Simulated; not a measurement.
## A series of single points on InPt3

System: InPt3 (Pm-3m, 4 atoms in the cell).
Method: Kohn-Sham DFT of a periodic cell, r2SCAN, built-in PAW, no spin polarisation.

The 5 runs differ only in the geometry, by an even scaling of the cell at fixed fractional positions. The structure derives from an entry of the Crystallography Open Database.

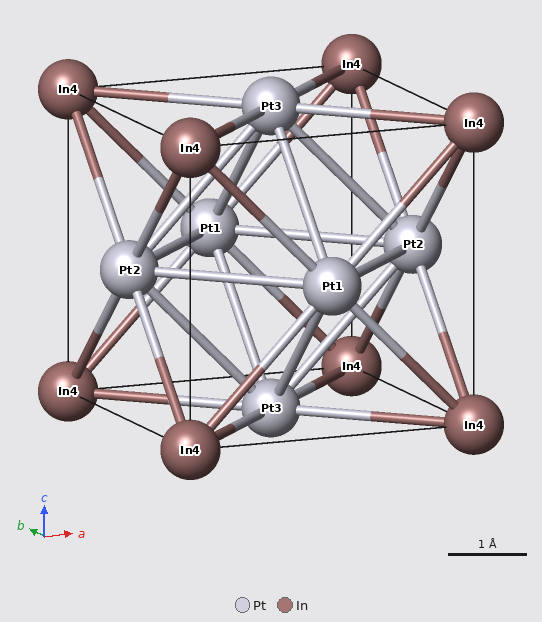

Figure 1. The structure of run 3 (ball-and-stick view of the cell of the calculation, seen slightly off an axis; atoms are numbered from 1 in the order of the input). An atom can appear more than once, as a periodic image.

### Input of run 3
```yaml
crystal:
  lattice:
    - [3.9612340929, 0.0, 0.0]
    - [0.0, 3.9612340929, 0.0]
    - [0.0, 0.0, 3.9612340929]
  atoms:
    - { symbol: Pt, position: [0.5, 0.0, 0.5] }
    - { symbol: Pt, position: [0.0, 0.5, 0.5] }
    - { symbol: Pt, position: [0.5, 0.5, 0.0] }
    - { symbol: In, position: [0.0, 0.0, 0.0] }
hamiltonian:
  xc: r2scan
  pseudopotentials: { kind: paw }
kpoints:
  mp_grid: { grid: [7, 7, 7] }
scf:
  occupations: { method: fermi_dirac, width: 0.05 }
output:
  forces: true
  stress: true
  eigenvalues: true
```

Command:
```bash
dft run input.yaml --threads 2 --pin off --max-ram 5632MiB --backend cpu --events-out ev --progress --plain --runs-dir out
```

Run 4 differs from it as follows:
```diff
-    - [3.9612340929, 0.0, 0.0]
-    - [0.0, 3.9612340929, 0.0]
-    - [0.0, 0.0, 3.9612340929]
+    - [4.0404797024, 0.0, 0.0]
+    - [0.0, 4.0404797024, 0.0]
+    - [0.0, 0.0, 4.0404797024]
```

### Results, with one run withheld

```tsv
run	volume per atom (Å³)	free energy per atom, from the lowest run given (meV)	pressure (GPa)
1	14.905	65.13	22.27
2	15.222	27.75	15.63
3	15.539	2.73	9.76
4	16.491	?	?
5	16.808	0.00	−7.62
```

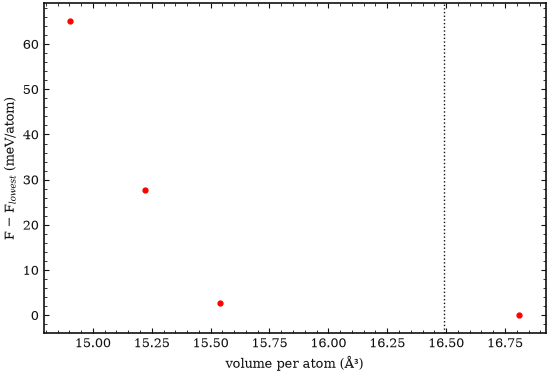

Figure 2. Free energy per atom of the runs given; the dotted line marks run 4.

Estimate the energy of run 4 from the others.

A quadratic polynomial in V^(−2/3) (the Birch–Murnaghan form), fitted to the 4 runs given, misses them by at most 0.14 meV per atom. With x = V^(−2/3) − 0.16023 Å⁻², it reads F = −0.46544 + 8245 x + 1.0609e+06 x² (meV per atom). At run 4 it gives −12.26 meV per atom, and the run itself gives −11.63. The slope of the fit gives a pressure −dF/dV of −4.23 GPa there, and the run prints −4.06 GPa. The two needn't agree exactly: the fit is approximate, and the printed stress is taken on a finite basis. The fit has its minimum at 16.176 Å³ per atom, where V d²F/dV² gives 228 GPa: the bulk modulus at this level, since symmetry fixes the shape and the positions. The fit misses that run by 0.63 meV per atom.

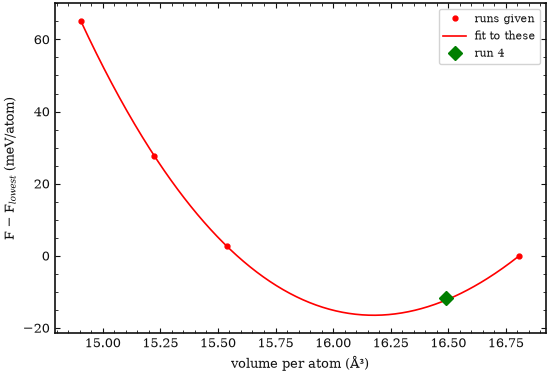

Figure 3. The fit and the withheld run.

### Output, shortened to warnings, some set-up lines, iterations and results (run 4)
```
Basis set: ecut = 500 eV, 1743 PW (Γ), exchange–correlation on 120×120×120 points (64 copies of the dense FFT grid, shifted against one another)
Symmetry: 48 space group operations
k-points: 20 of 343
Initial density: superposition of atomic densities (neutral atoms: chi_scale 0, normalization atom), corrected by the library's trained network
[...]
SCF iter   1: F=—  HF=-43223.894691 eV  |F-HF|=—  |Δ(HF+E_count)|=         —  Δρ=1.25e-2  dr2=9.63e-2  dr2_τ=4.14e-2  ethr=1.77e-3  ⟨swp⟩=6.2  Hψ=3048  notcnv=0
SCF iter   2: F=—  HF=-43223.909449 eV  |F-HF|=—  |Δ(HF+E_count)|=   1.48e-2  Δρ=5.63e-3  dr2=1.44e-2  dr2_τ=2.38e-3  ethr=1.44e-4  ⟨swp⟩=2.0  Hψ=1364  notcnv=0  defer=40
SCF iter   3: F=—  HF=-43223.910179 eV  |F-HF|=—  |Δ(HF+E_count)|=   7.30e-4  Δρ=1.78e-3  dr2=1.59e-3  dr2_τ=5.76e-5  ethr=2.15e-5  ⟨swp⟩=2.0  Hψ=1194  notcnv=0  defer=40
SCF iter   4: F=—  HF=-43223.910522 eV  |F-HF|=—  |Δ(HF+E_count)|=   3.43e-4  Δρ=4.56e-4  dr2=1.34e-4  dr2_τ=9.79e-6  ethr=2.37e-6  ⟨swp⟩=2.0  Hψ=1068  notcnv=0  defer=40
SCF iter   5: F=—  HF=-43223.910543 eV  |F-HF|=—  |Δ(HF+E_count)|=   2.13e-5  Δρ=1.42e-4  dr2=2.35e-5  dr2_τ=8.00e-7  ethr=2.00e-7  ⟨swp⟩=2.4  Hψ=1291  notcnv=0  defer=40
SCF iter   6: F=—  HF=-43223.910567 eV  |F-HF|=—  |Δ(HF+E_count)|=   2.42e-5  Δρ=3.57e-5  dr2=3.71e-7  dr2_τ=7.37e-8  ethr=3.50e-8  ⟨swp⟩=2.0  Hψ=1185  notcnv=0  defer=40
SCF iter   7: F=—  HF=-43223.910568 eV  |F-HF|=—  |Δ(HF+E_count)|=   3.78e-7  Δρ=1.18e-5  dr2=1.08e-7  dr2_τ=7.08e-9  ethr=1.49e-10  ⟨swp⟩=8.8  Hψ=3597  notcnv=0
SCF iter   8: F=-43223.910568 eV  HF=-43223.910568 eV  |F-HF|=2.76e-9  |Δ(HF+E_count)|=   1.74e-8  Δρ=3.24e-6  dr2=8.08e-9  dr2_τ=3.32e-10  ethr=1.49e-10  ⟨swp⟩=4.0  Hψ=2481  …
SCF 1 converged in 8 iterations: F = -43223.910568 eV  dr2 = 8.08e-9
SCF converged after 8 iterations
Free energy (F): -43223.910568 eV
Harris-Foulkes:  -43223.910568 eV  (|F-HF|=2.76e-9)
Internal energy: -43223.884323 eV  (E = F + TS)
E sigma→0 (E₀):  -43223.897445 eV
Entropy (-TS):   -0.026245 eV (-6.561 meV/atom)
Fermi energy:    19.722215 eV
--- Per-component energies (eV) ---
  E_band       = -508.524549
  E_kinetic    = 2158.947837
  E_local      = -5686.852185  (includes V_loc(G=0)·N_el)
  E_nonlocal   = 975.168511
  E_hartree    = 2150.987167
  E_xc         = -951.611738
  E_vxc        = -1120.184212  (∫ρ·V_xc dr)
  E_paw        = -32626.824293  (= ΣΔE_a)
  E_vpaw       = -1209.935733  (= ΣTr[D̂ρ^β])
  E_aug_tail   = 0.000444  (compensation charges beyond the density's cutoff)
  E_vtau       = 72.356220  (kinetic-family band-sum trace: ∫τ·v_τ [+ j·A + Jᵃ·Aᵃ] dr)
  E_ewald      = -9243.971130
  E_core_change = 0.271063  (= ΣΔE_core)
  E_smearing   = -0.026245  (= −TS)
  E_closure    = -0.000000  (closes the sum)
  Σ components = -43223.910568   (vs F -43223.910568, Δ=0.00e0)
--- Forces (eV/Å), atoms counted from 1 ---
  atom   1  Pt     0.00000000    -0.00000000    -0.00000000
  atom   2  Pt     0.00000000     0.00000000     0.00000000
  atom   3  Pt     0.00000000     0.00000000    -0.00000000
  atom   4  In     0.00000000    -0.00000000    -0.00000000
  max |Σ_I F_I| component: 3.33e-28 eV/Å
--- Stress (GPa, compression-positive) ---
       -4.061823       0.000000       0.000000
        0.000000      -4.061823       0.000000
        0.000000       0.000000      -4.061823
  P = ⅓ Tr σ = -4.0618 GPa (-40.618 kbar)
```

Notes: Spin–orbit coupling is left out, which matters for Pt.

Cost: 5 timed runs behind this (r2SCAN single point; inputs of 4 atoms) took 2.9 to 3.2 s of wall time each (median 3 s), on 2 threads of AMD EPYC 7R43 (Zen 3). The hosts were shared, so the times are rough. The program was a development build.
